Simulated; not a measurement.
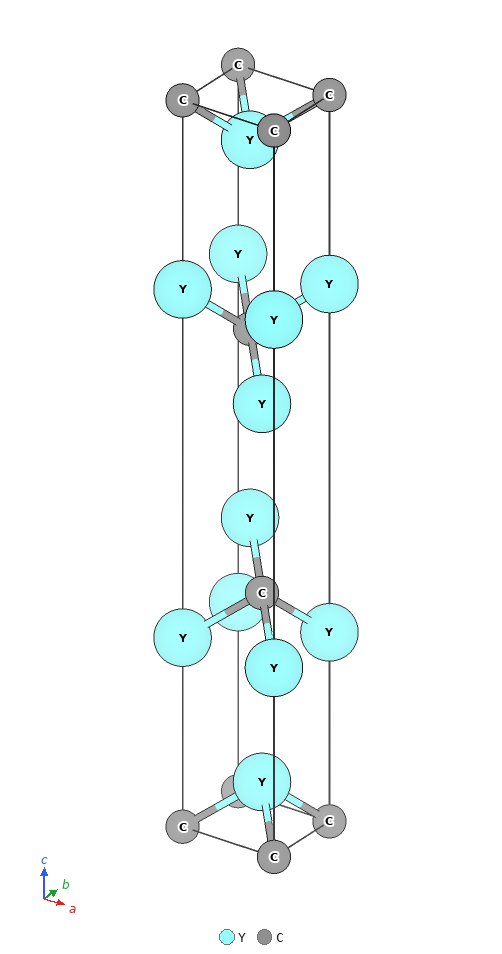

Ball-and-stick drawing of the structure, looking slightly off an axis. The frame is the conventional unit cell; atoms at its boundary are shown with their periodic copies.

Bonds shown: C–Y up to 3.13 Å (cut-off distances).

Q: Determine the stoichiometry.

A: Y$_{2}$C. The cell holds 6 Y, 3 C, counting shared atoms by their share.

Q: What kind of lattice is this?

A: Rhombohedral (trigonal R) lattice; the crystal system is trigonal.

Q: Which of the 230 space groups is it?

A: R-3m (No. 166), with Y on 6c and C on 3a.

Q: Describe the bonded network.

A: The contacts within bonding distance build Y2C layers parallel to (001).

The initial geometry was a structure listed in the Materials Project. Earlier steps of the study may have refined or changed the cell and positions. An electronic-structure calculation with the program was run on it.

Cost: the B3LYP single point behind this (3 atoms in its input) took 31 s (wall time) on one thread (processor not recorded). Command: `dft run input.yaml --threads 1 --pin off --max-ram 1331MiB --backend cpu --events-out ev --progress --plain --runs-dir out`. The program was a development build.
